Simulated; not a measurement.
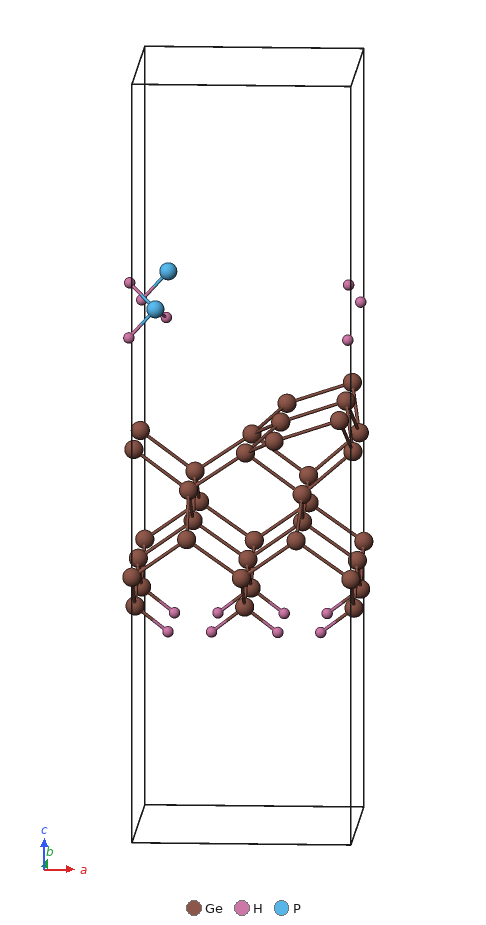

A ball-and-stick rendering, viewed from the side at a slight tilt. Thin lines show the simulation cell, with boundary atoms drawn in all their periodic places.

Ge$_{24}$PH$_{11}$, a = 8.06 Å, b = 8.06 Å, c = 28.30 Å, α = 90.00°, β = 90.00°, γ = 90.00°.

All computed values are from the program, DFT PBE+D3(BJ), scalar-relativistic, plane waves, PAW. Settings: a 420 eV plane-wave basis, a 3×3×1 sampling of the Brillouin zone, Gaussian smearing of 0.1 eV, no spin polarisation.

How large a gap does the method give, if there is one?

A semiconductor at this level, with a gap of 0.36 eV on the k-mesh (the true edges may lie between mesh points, so the gap can be somewhat smaller).

The cell started as a measured structure from the Crystallography Open Database, from which, or from its relaxed cell, a slab was cut and an adsorbate added. Earlier steps of the study, as a rule a relaxation of our own, may have changed the cell and positions, so they can lie some per cent off the listed ones. It was run through an electronic-structure code as a DFT input.

Timing: the PBE+D3(BJ) single point behind this (36 atoms in its input) took 62 s of wall time on 8 threads of Intel Xeon Platinum 8259CL (Skylake/Cascade Lake), with a peak memory of 7.4 GiB. The host was shared with other jobs. The program was a development build.
